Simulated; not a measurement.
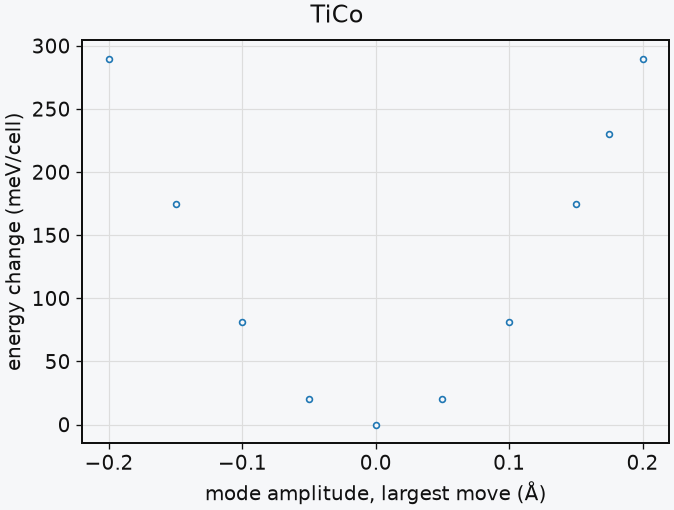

The picture above shows the energy change against mode amplitude for TiCo, space group Pm-3m (No. 221).

Starting cell:
```yaml
crystal:
  lattice:
    - [2.98559, 0.00000, 0.00000]
    - [0.00000, 2.98559, 0.00000]
    - [0.00000, 0.00000, 2.98559]
  atoms:
    - { symbol: Ti, position: [0.00000, 0.00000, 0.00000] }
    - { symbol: Co, position: [0.50000, 0.50000, 0.50000] }
```

Displacement pattern for amplitude 1 (x, y, z for each atom, in the order of the cell):
```csv
atom,x,y,z
Ti1,0.00,1.00,0.00
Co2,0.00,-0.81,0.00
```

How it was computed, with an electronic-structure code: a normal mode of the cell frozen into a crystal at growing amplitude, by plane-wave density functional theory with PAW datasets, free energies less that of the undisturbed cell; scalar-relativistic. Level: PBE, collinear spin.

wave cutoff 420 eV; k mesh 20×20×20; occupations Gaussian; smearing width 0.15 eV; k shift (0, 0, 0) (mesh steps); start relaxed.

The points at mode amplitude −0.15, −0.05, 0.1 and 0.2 follow from computed ones by symmetry.

> Is the starting structure at a minimum along this coordinate?

Yes: the energy rises on both sides of the starting structure, which is therefore a minimum along this path.

> What does the calculation give for the phonon wavenumber?

227 cm⁻¹.

Keep in mind: state may not be the lowest.

Time and hardware: 6 of the runs behind this (PBE single point; inputs of 2 atoms) took 25 s to 2.7 min of wall time each (median 2.4 min), on 1 to 2 threads of Arm Neoverse V2 or Intel Xeon at 2.5 GHz (Skylake/Cascade Lake). Launch command of the longest: `dft run input.yaml --threads 2 --pin off --max-ram 5120MiB --backend cpu --events-out ev --progress --plain --runs-dir out`. The hosts were shared, and the program was a development build.
